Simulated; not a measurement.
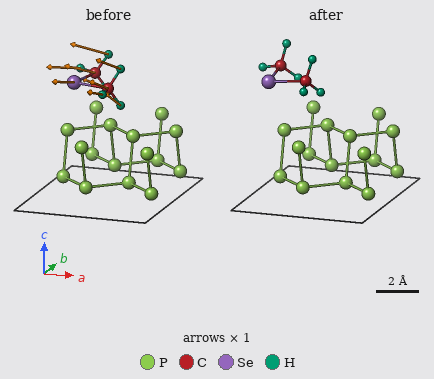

The structure of a slab of composition P16H6C2Se (cut from the Cmce phase) before (left) and after (right) a constrained relaxation, at one scale. The orange arrows give the displacements, at their true length.

A ball-and-stick model of the cell of the calculation, outlined in the plane, without the vacuum (origin shifted), seen slightly off an axis.

Case: 1 Me2Se a cell, flat, over a hollow P-P-P site. The slab is the (0 1 0) face of P with Me2Se on it. 8 atoms are held fixed.

Theory: DFT PBE+D3(BJ), scalar-relativistic, plane waves, PAW. Set-up: plane-wave cutoff 420 eV; k-point mesh 3 × 3 × 1; occupations gaussian; smearing width 0.1 eV; no spin polarisation; dipole correction; atoms relaxed in a fixed cell; force threshold 0.04 eV/Å; at most 100 steps.

Question: Describe what moved and what it gained.

Answer: The largest move is that of an H atom, 2.11 Å at 70° to the normal (+c side). By element the largest moves are H 2.11 Å, C 1.79 Å, Se 1.47 Å, P 0.02 Å. The cell doesn't change. Among the contacts that change: P–Se 3.145 → 3.524 Å, C–Se 1.947 → 1.963 Å, C–H 1.110 → 1.095 Å, P–P 2.223 → 2.227 Å. Bond angles that change, for instance: C–Se–C 92.2° → 96.2°, Se–C–H 109.2° → 107.0°. Over 15 accepted moves (16 points after the start) the energy falls by 0.402 eV per cell of the calculation. Largest force component left free by the constraints: 0.61 eV/Å at the start, 0.037 eV/Å at the end. 1 step only repeated the SCF at the same geometry. The forces were under the threshold at step 5 (counted from 0), but the run went on from there. The run took 4 min on 4 threads of Arm Neoverse V2, on a shared host, peak memory 2.3 GiB.

Limits of the set-up: the periodic images lie only 6.6 Å apart, so the values are limited by the cell's size.
